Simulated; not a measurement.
A series of calculations on TaN

### Scan

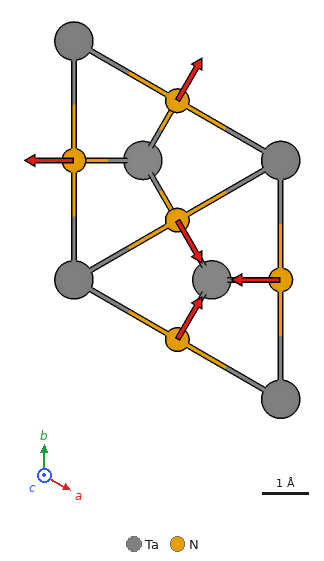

A scan of a crystal of TaN (P6/mmm): a normal mode at the zone centre is frozen in with the cell fixed, the amplitude being the largest displacement of an atom. The picture shows the reference cell. The red arrows give the direction of positive displacement. Style: ball-and-stick. Shown: the cell of the calculation, repeated 1 × 1 × 3 with one cell outlined, along the c axis.

Level of theory: DFT PBEsol, scalar-relativistic, plane waves, PAW. (plane-wave cutoff 420 eV; k-point mesh 12 × 12 × 16; occupations gaussian; smearing width 0.15 eV; no spin polarisation). Energies (free energies at the smearing named) are counted from the relaxed crystal.

```
CELL_PARAMETERS angstrom
5.20509 0.00000 0.00000
-2.60254 4.50774 0.00000
0.00000 0.00000 2.90359
ATOMIC_POSITIONS crystal
Ta 0.00000 0.00000 0.00000
Ta 0.33333 0.66667 0.50000
Ta 0.66667 0.33333 0.50000
N 0.50000 0.00000 0.00000
N 0.50000 0.50000 0.00000
N 0.00000 0.50000 0.00000
```

Q: Give the energy at each point (the amplitude: −0.120, −0.090, −0.060, −0.030, 0.000, 0.015, 0.030, 0.045, 0.060, 0.075, 0.090, 0.105, 0.120 Å).

A:
```
largest displacement (Å)  E − E(ref) (meV/cell)
                  −0.120                    948
                  −0.090                    532
                  −0.060                    236
                  −0.030                     59
                   0.000                      0
                   0.015                     15
                   0.030                     59
                   0.045                    133
                   0.060                    236
                   0.075                    369
                   0.090                    532
                   0.105                    725
                   0.120                    948
```

Points that are alike by symmetry were computed once.

The harmonic wavenumber of the mode is 920 cm⁻¹, a stable vibration. Of the computed points the lowest is at the amplitude 0.00 Å, 0 meV/cell. The end points stand at 948 meV/cell (−0.12 Å) and 948 meV/cell (0.12 Å). The well is symmetric. At the highest point the shortest interatomic distance is 2.00 Å, against 2.09 Å in the reference. The distortion takes the space group from P6/mmm to P-6m2.

### Energy map

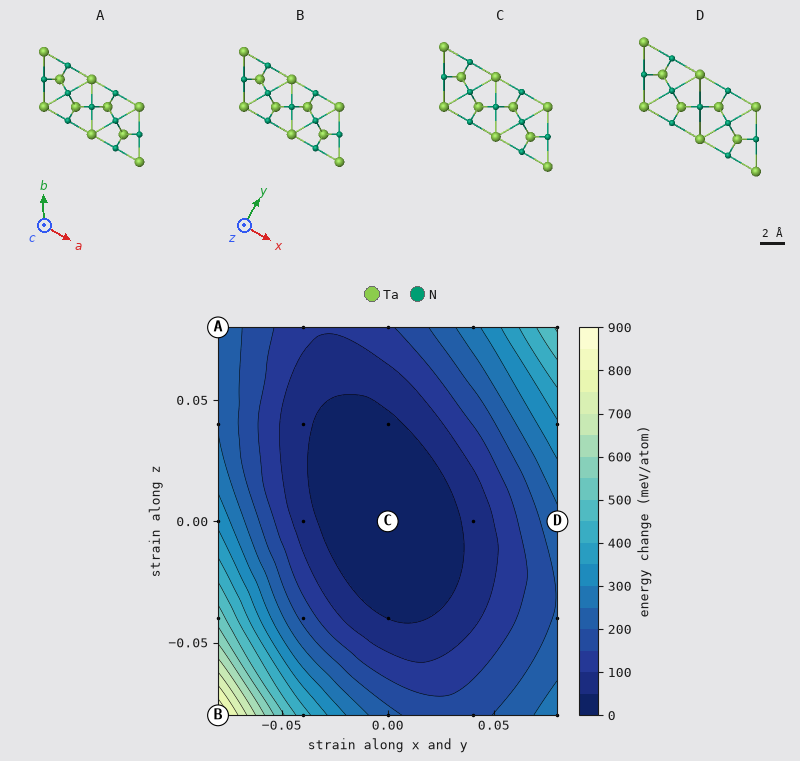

Energy scan for crystalline TaN (P6/mmm), in which the cell is strained equally along x and y and separately along z, with the atoms kept at their fractional coordinates. x, y and z are the Cartesian axes of the input. The map is interpolated between the computed points (dots). The lettered frames are marked on it. Style: ball-and-stick. Shown: the cell of the calculation, repeated 2 × 1 × 2 with one cell outlined, along the c axis.

The calculation used DFT PBEsol, scalar-relativistic, plane waves, PAW. Settings: plane-wave cutoff 420 eV; k-point mesh 12 × 12 × 16; occupations gaussian; smearing width 0.15 eV; no spin polarisation. Energies (free energies at the smearing named) are counted from the relaxed crystal.

**Where is the lowest point of the map, and what else does it tell?**

In pairs of (strain along x and y; strain along z): the lowest computed point lies at (0.000, 0.000) (0 meV/atom), the highest at (−0.080, −0.080) (860 meV/atom). The valley is tilted: raising the in-plane strain is made harder by raising the strain along z. Over the ranges scanned the energy rises more along the first axis, the in-plane strain. The pressure runs from −44.9 GPa at (0.080, 0.080) to 136.1 GPa at (−0.080, −0.080). The frames lie at A (−0.080, 0.080): 237 meV/atom, B (−0.080, −0.080): 860 meV/atom, C (0.000, 0.000): 0 meV/atom, D (0.080, 0.000): 237 meV/atom.

The computed points:

Rows: strain along x and y; columns: strain along z; values in meV/atom; a dash marks a point that wasn't computed.

```tsv
	−0.080	−0.040	0.000	0.040	0.080
−0.080	860	531	338	248	237
−0.040	426	187	76	61	115
0.000	218	50	0	39	143
0.040	184	–	65	–	283
0.080	279	206	237	344	508
```

### Vibrations

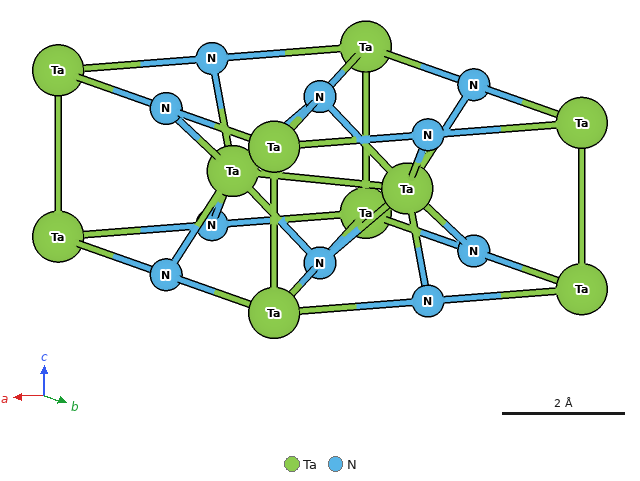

Lattice vibrations of crystalline TaN, at the zone centre. A ball-and-stick model of the cell of the calculation, seen from a free direction.

These are results of DFT PBEsol, scalar-relativistic, plane waves, PAW, not measurements.

Input
```yaml
crystal:
  lattice:
    - [5.205089413, 0.0, 0.0]
    - [-2.6025447065, 4.5077396606, 0.0]
    - [0.0, 0.0, 2.9035873944]
  atoms:
    - { symbol: Ta, position: [0.0, 0.0, 0.0] }
    - { symbol: Ta, position: [0.3333333333, 0.6666666667, 0.5] }
    - { symbol: Ta, position: [0.6666666667, 0.3333333333, 0.5] }
    - { symbol: "N", position: [0.5, 0.0, 0.0] }
    - { symbol: "N", position: [0.5, 0.5, 0.0] }
    - { symbol: "N", position: [0.0, 0.5, 0.0] }
basis:
  ecutwfc: 420
kpoints:
  mp_grid: { grid: [12, 12, 16] }
hamiltonian:
  xc: pbesol
scf:
  occupations: { method: gaussian, width: 0.15 }
output:
  eigenvalues: true
phonons:
  method: fd
  supercell: [1, 1, 1]
  amplitude: 0.02
  eigenvectors: true
  dielectric: false
```

Launched with:
```bash
dft run input.yaml --threads 2 --pin off --max-ram 5120MiB --backend cpu --events-out ev --progress --plain --runs-dir out
```

List the optical modes.

Answer. The calculation's cell holds 6 atoms, so there are 15 optical modes, in 10 levels. The optical modes span B₁u + 3E₁u + 2A₂u + B₁g + E₂g + E₂u + B₂u. Two levels are unstable (imaginary frequency).

```tsv
level	symmetry	frequency (cm⁻¹)	activity
1	B₁u	547i	silent
2	E₁u	234i	infrared-active
3	A₂u	115	infrared-active
4	B₁g	178	silent
5	E₁u	182	infrared-active
6	E₂g	231	Raman-active
7	A₂u	595	infrared-active
8	E₂u	608	silent
9	E₁u	732	infrared-active
10	B₂u	920	silent
```

In this calculation the crystal has no gap, so free carriers would screen its infrared response.

The modes drawn as arrows (one member of each degenerate set), 6 of the levels:

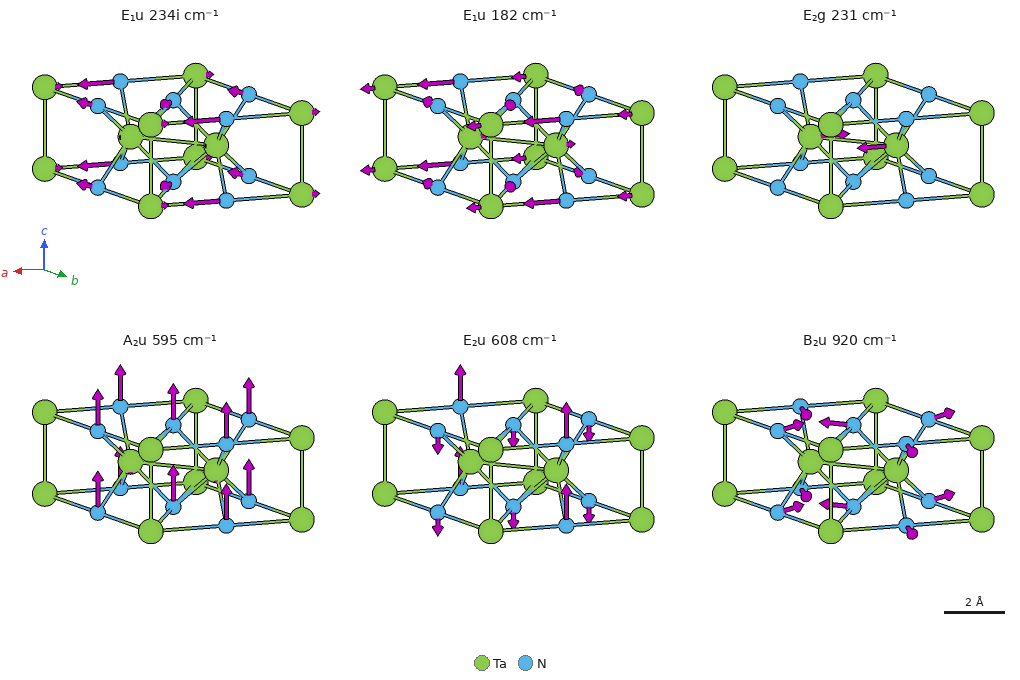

Wall time of the runs, where recorded: PBEsol single point (31 runs, 6 atoms), 15 to 38 s each; PBEsol phonon run, 7.6 min. They ran on 2 threads of Intel Xeon at 2.5 GHz (Skylake/Cascade Lake). Each time covers all that its run computed. The hosts were shared, so the times are rough. The program was a development build.
